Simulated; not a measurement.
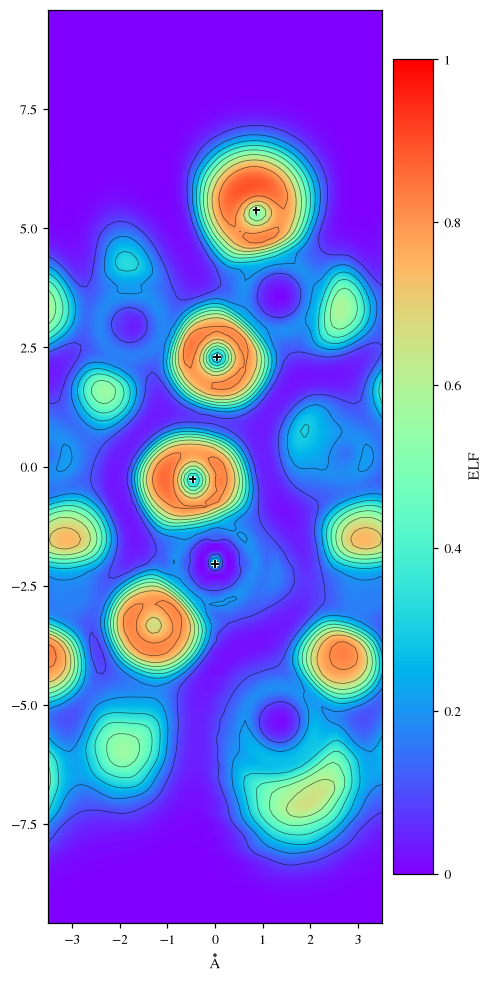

The ELF on a plane through atoms (crosses mark nuclei in the plane).

Level of theory: DFT PBEsol, scalar-relativistic, plane waves, PAW.

Candidates:
A. Ta4C3, a = 3.10 Å, b = 3.10 Å, c = 30.47 Å, α = 90.00°, β = 90.00°, γ = 120.00°. Space group R3m; a cell that goes back to a database of computed crystals (as listed there, or changed since), not necessarily the ambient phase.
B. Ga2O3 (slab), a = 3.05 Å, b = 6.33 Å, c = 25.75 Å, α = 90.00°, β = 90.00°, γ = 103.94°. Not relaxed (largest force 1.7 eV/Å).
C. Ti5Al2C3, a = 3.05 Å, b = 3.05 Å, c = 48.22 Å, α = 90.00°, β = 90.00°, γ = 120.00°. Space group R-3m; a cell that goes back to a database of computed crystals (as listed there, or changed since), not necessarily the ambient phase; computed without spin polarisation.

**Which system is this?**

Candidate B: Ga2O3 on the (100) plane of the calculation cell, a cut from vacuum to vacuum, which holds Ga and O. Ga–O (1.84 Å): the ELF peaks at about 0.80 in the valence shell of O, 0.6 Å from its nucleus, and is about 0.40 at the midpoint.

Wall times: PBEsol single point (20 atoms), 74 s; PBEsol cell relaxation (2 runs, 7 to 10 atoms), 4 to 8.8 min each. They ran on 2 threads of various AMD EPYC and Intel Xeon processors. The times give a sense of scale, and aren't a controlled comparison. The hosts were shared, and the program was a development build.
